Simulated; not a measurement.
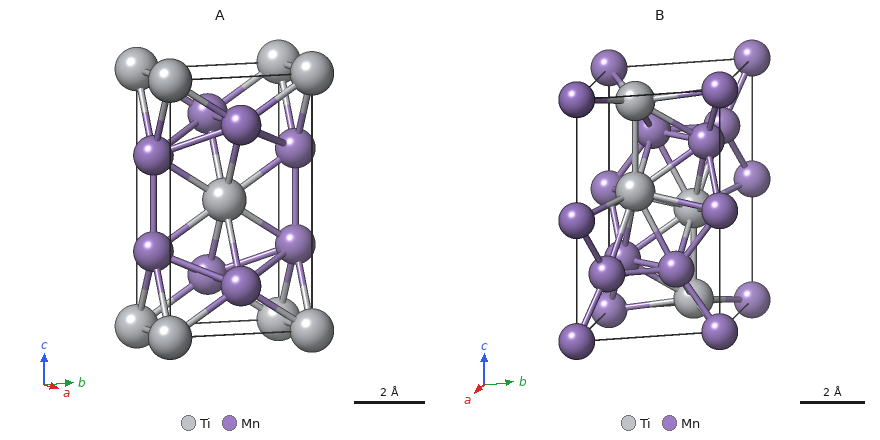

Two structures of TiMn$_{2}$, each relaxed to rest (conventional cells in solid outline, small ones repeated, not to one scale). Method: DFT PBE, scalar-relativistic, plane waves, PAW, with collinear spins.

Give the type and space group of each.

Answer. A: 6 atoms a cell on a body-centred orthorhombic lattice, Immm. B: 12 atoms a cell on a primitive hexagonal lattice, P6_3/mmc.

Which structure wins energetically, and by what margin?

Answer. B is lower, by 574 meV/atom at this level of theory (energies at zero smearing). Volumes: A 14.3, B 12.6 Å³/atom.

One or both may be structure types tried for this composition rather than known phases.

Of two timed runs behind this (PBE cell relaxation), the shorter needed 5.4 min of wall time and the longer 22 min, on 1 to 4 threads of Arm Neoverse V1 or Arm Neoverse V2. Shared hosts; development build.
